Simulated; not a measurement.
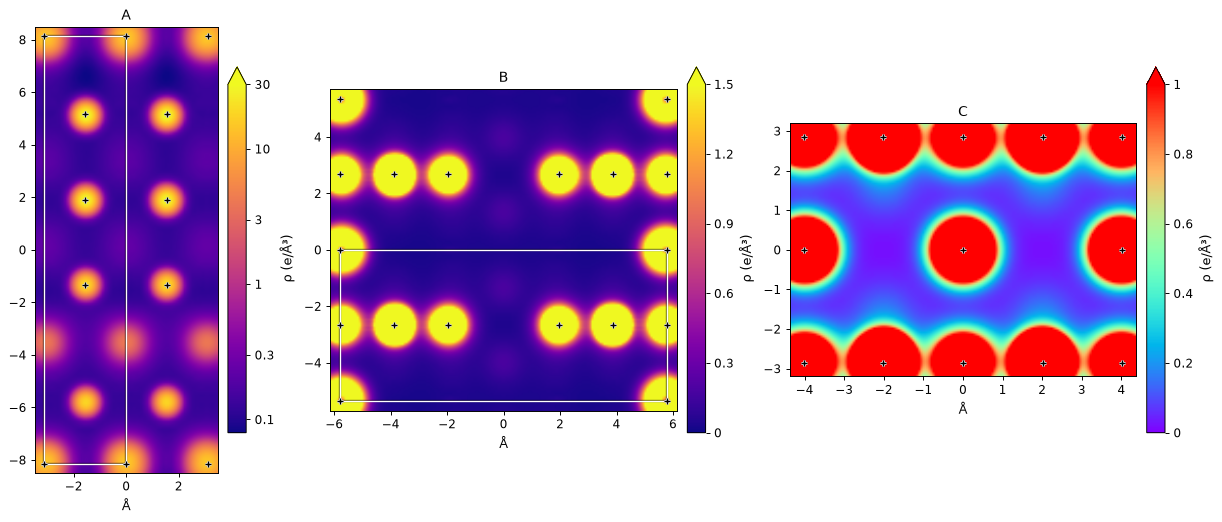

The valence electron density of 3 systems, each on a plane through atoms (crosses mark nuclei in the plane).

These are results of DFT PBE, scalar-relativistic, plane waves, PAW, not measurements.

System 1: MgRh (interface cell), the (011̄) plane of the calculation cell. Computed without spin polarisation.

```xyz
20
Lattice="3.1223 0.0000 0.0000 0.0000 6.9816 0.0000 0.0000 0.0000 14.7083" Properties=species:S:1:pos:R:3 pbc="T T T"
Mg    0.0000    2.8548    0.9072
Mg    0.0000    5.6587    2.6237
Mg    0.0000    1.4107    3.8258
Mg    0.0000    4.1361    5.1504
Rh    1.5611    5.0051    0.6410
Rh    1.5611    0.6607    1.6256
Rh    1.5611    3.4763    3.0676
Rh    1.5611    6.3080    4.6355
Rh    1.5611    2.0405    6.0495
Mg    0.0000    6.8481    6.6732
Mg    0.0000    6.3456   13.6464
Mg    0.0000    2.1679   11.9301
Mg    0.0000    4.9015   10.7279
Mg    0.0000    0.6452    9.4032
Rh    1.5611    1.5143   13.9126
Rh    1.5611    4.1516   12.9280
Rh    1.5611    6.9671   11.4860
Rh    1.5611    2.8172    9.9181
Rh    1.5611    5.5313    8.5042
Mg    0.0000    3.3573    7.8804
```

System 2: KTaO3, the (110) plane of the conventional cell. Space group Pm-3m.

System 3: SrCu2O3, the (101) plane of the conventional cell. Space group Cmmm; the program warned that a starting moment wasn't kept; spin-polarised, but the moments vanished.

### Which map belongs to which system?

Panel A is system 1, MgRh: the plane holds Rh and Mg. Panel B is system 3, SrCu2O3: the plane holds Sr, Cu and O. Cu–O (1.91 Å): the density is about 0.72 e/Å³ at the midpoint. Panel C is system 2, KTaO3: the plane holds K, Ta and O. Ta–O (2.01 Å): ρ at the midpoint is about 0.83 e/Å³.

Time and hardware: 3 timed runs behind this (PBE cell relaxation; inputs of 5 to 20 atoms) took 25 s to 11 min of wall time each, on 1 to 4 threads of AMD EPYC 7R43 (Zen 3) or Arm Neoverse V1 (where recorded). Launch command of the longest: `dft run input.yaml --threads 1 --pin off --max-ram 3072MiB --backend cpu --events-out ev --progress --plain --runs-dir out`. Some hosts were shared, so the times are rough. The program was a development build.
